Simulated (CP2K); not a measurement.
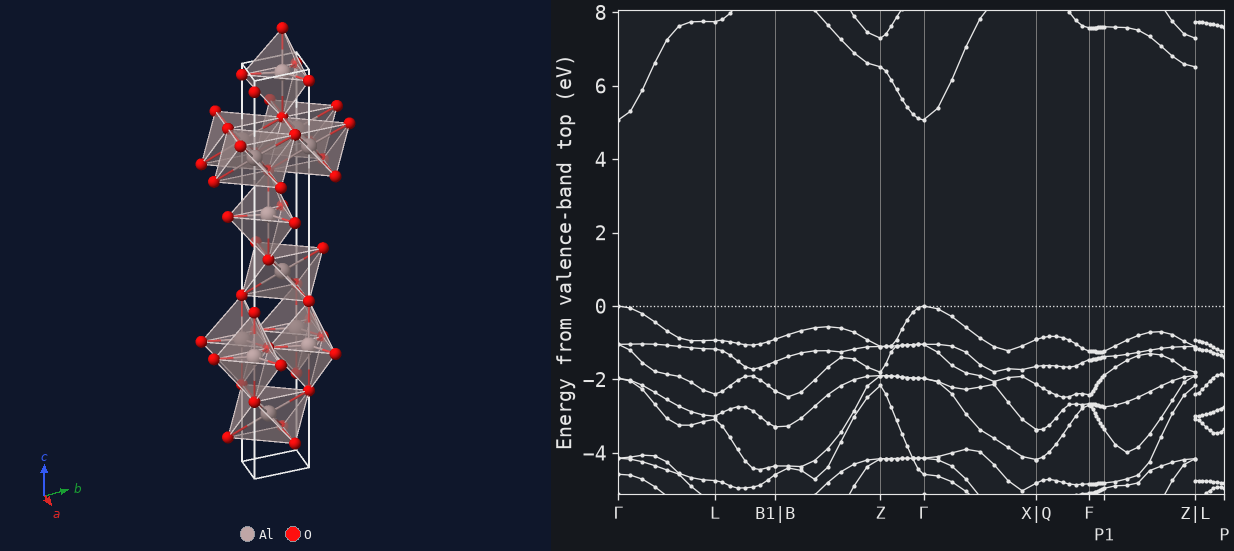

Band structure, beside the structure. Energies are counted from the top of the valence band.

Structure: Al₂O₃, space group R3m, 5 atoms in the primitive cell; a = 3.002 Å, c = 17.300 Å (hexagonal axes).

Level of theory: r2SCAN, POTENTIAL_UZH Al GTH-SCAN-q3, O GTH-SCAN-q6; TZVP-MOLOPT-SCAN-GTH basis, no spin polarisation, no spin-orbit coupling, 11×11×11 k mesh, Fermi-Dirac smearing of 0.05 eV; code CP2K 2026.2.

What does the band structure say about the gap?

Answer. An insulator. The gap along this path is 5.07 eV and direct: both edges lie at Γ.

What are the direct gaps at Γ, F and L?

Answer. The direct gaps are 5.07 eV at Γ, 8.81 eV at F and 8.68 eV at L.

The basis of atomic orbitals isn't converged, which shifts gaps and empty levels. LDA, GGA and most meta-GGA functionals understate gaps. The usual form of Al2O3 is corundum. In reduced coordinates of the cell that was run, L is (0.5, 0, 0), B1 is (0.318, −0.363, 0.182), B is (0.318, −0.318, −0.182), Z is (0, 0, −0.5), X is (0.341, −0.341, 0.341), Q is (0.318, −0.341, 0), F is (0, −0.5, 0), P1 is (0, −0.477, −0.182) and P is (0.477, 0, −0.341).

The r2SCAN band structure behind this (5 atoms in its input) took 2 min of wall time on 4 MPI ranks of Arm Neoverse V2. The command was `OMP_NUM_THREADS=1 mpirun -n 4 cp2k.psmp -i al2o3_bands.inp -o al2o3_bands.out`. The host was shared with other jobs.
